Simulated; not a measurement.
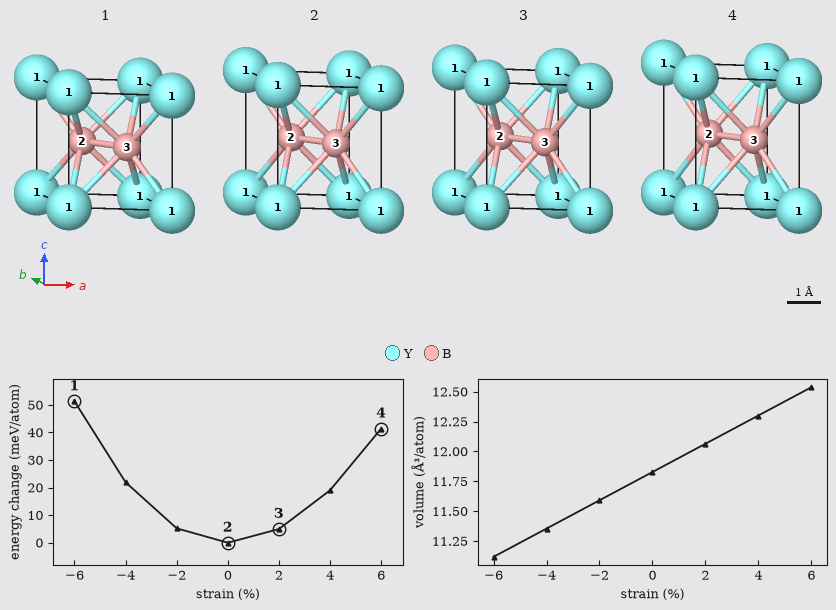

Members of a series of calculations on a crystal of YB2 (set up in P6/mmm), marked on the first curve. A ball-and-stick model of the cell of the calculation, seen slightly off an axis.

The calculation used DFT PBEsol, scalar-relativistic, plane waves, PAW. Settings: plane-wave cutoff 420 eV; k-point mesh 15 × 15 × 12; occupations gaussian; smearing width 0.1 eV; no spin polarisation.

### Describe the series.

Strain along c alone, the other axes held, atoms relaxed. 1 (strain −6.0 %): energy change 51.3 meV/atom, volume 11.12 Å³ per atom. 2 (strain 0.0 %): energy change 0.0 meV/atom, volume 11.83 Å³ per atom. 3 (strain 2.0 %): energy change 5.0 meV/atom, volume 12.06 Å³ per atom. 4 (strain 6.0 %): energy change 41.4 meV/atom, volume 12.54 Å³ per atom. The rest compares 1 with 4. Cell: a = b unchanged at 3.273 Å, c 3.596 → 4.055 Å (+12.8 %). Volume +12.8 %. Some distances before and after: B–Y 2.608 → 2.772 Å.

Run times: 7 of the runs behind this (PBEsol single point; inputs of 3 atoms) needed 2.3 to 6.5 s of wall time each (median 2.4 s), on one thread (processor not recorded). The program was a development build.
